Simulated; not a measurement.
System: Zn, space group Fm-3m (No. 225).

The given structure:
```xyz
2
Lattice="1.9644 1.9644 0.0000 -1.9644 1.9644 0.0000 0.0000 0.0000 3.9288" Properties=species:S:1:pos:R:3 pbc="T T T"
Zn    0.0000    0.0000    0.0000
Zn    0.0000    1.9644    1.9644
```

Input of one of the runs behind the figure:
```
crystal:
  lattice:
    - [1.9644034986, 1.9644034986, 0.0]
    - [-1.9644034986, 1.9644034986, 0.0]
    - [0.0, 0.0, 3.9288069971]
  atoms:
    - { symbol: Zn, position: [0.0, 0.0, 0.0] }
    - { symbol: Zn, position: [0.5, 0.5, 0.5] }
basis:
  ecutwfc: 420
kpoints:
  mp_grid: { grid: [16, 16, 10] }
hamiltonian:
  xc: pbe
scf:
  occupations: { method: gaussian, width: 0.1 }
output:
  forces: true
  stress: true
  eigenvalues: true
```

Method: energy, stress and cell of a relaxed crystal along a series of strains, atoms and what the cell freedom names relaxed within the symmetry; plane waves with PAW datasets, Γ-centred k mesh; energies extrapolated to zero smearing. Level: PBE, no spin polarisation.

| setting | value |
| --- | --- |
| wave cutoff | 420 eV |
| k mesh | 16×16×10 |
| occupations | Gaussian |
| smearing width | 0.1 eV |
| strain kind | isotropic |
| cell freedom | cell held, all vectors scaled |

What does the calculation give for the energy change against strain? The strain takes the values −3, −2, −1, 0, 1, 2, 3 %.

The energy rises on both sides of the starting structure, which is therefore the lowest of these points. The energy change is 29.91 meV/atom at strain −3 % and 23.16 meV/atom at 3 %; the lowest computed point is at strain 0 % (0.00 meV/atom). The solid is metallic at every point.

```
strain (%)  energy change (meV/atom)
        -3                     29.91
        -2                     12.71
        -1                      3.04
         0                      0.00
         1                      2.80
         2                     10.74
         3                     23.16
```

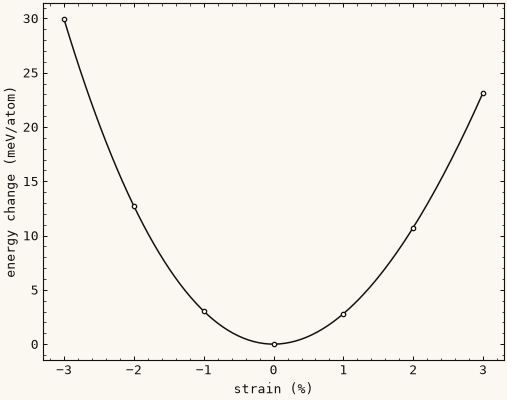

Limits of the calculation: given cell holds a small stress on this mesh.

Timing: 7 timed runs behind this (PBE single point; inputs of 2 atoms) took 10 to 11 s of wall time each (median 10 s), on one thread (processor not recorded). The program was a development build.
